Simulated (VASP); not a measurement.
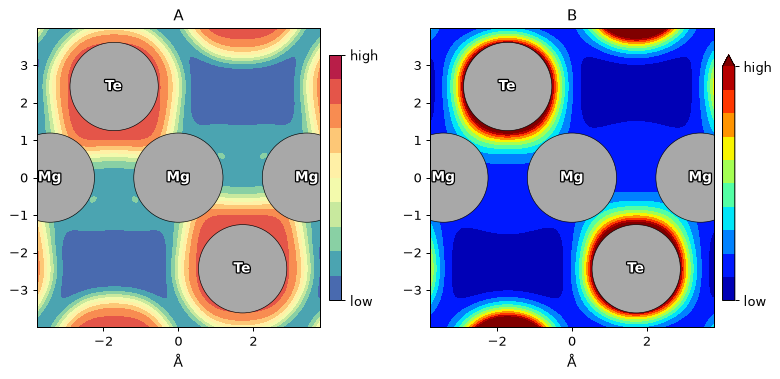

MgTe: 2 fields on the (110) plane of the conventional cell, with unlabelled colour scales. Grey discs cover the atomic cores.

Space group P6₃/mmc; a structure from a database of computed crystals, not necessarily the ambient phase.

Theory: VASP, Kohn-Sham DFT of a periodic cell, PBEsol, VASP PAW PBE potentials, recommended.

```
Mg Te
1.0
     4.21429    0.00000    0.00000
    -2.10715    3.64969    0.00000
     0.00000    0.00000    6.86211
Mg Te
2 2
Direct
  0.00000 0.00000 0.50000
  0.00000 0.00000 0.00000
  0.33333 0.66667 0.25000
  0.66667 0.33333 0.75000
```

**The panels show electron localisation function and valence pseudo-density in some order. Assign them.**

Panel A: electron localisation function. Panel B: valence pseudo-density. From the grid: Mg–Te (2.98 Å): ρ is about 0.22 e/Å³ halfway; the ELF is about 0.85 at the midpoint.

Run time: the PBEsol single point behind this (4 atoms in its input) took 12 s on one MPI rank of Intel Xeon Platinum 8488C (Sapphire Rapids). Launch command: `mpirun -np 1 vasp_std > vasp.out`. The host was shared with other jobs, which can slow a run.
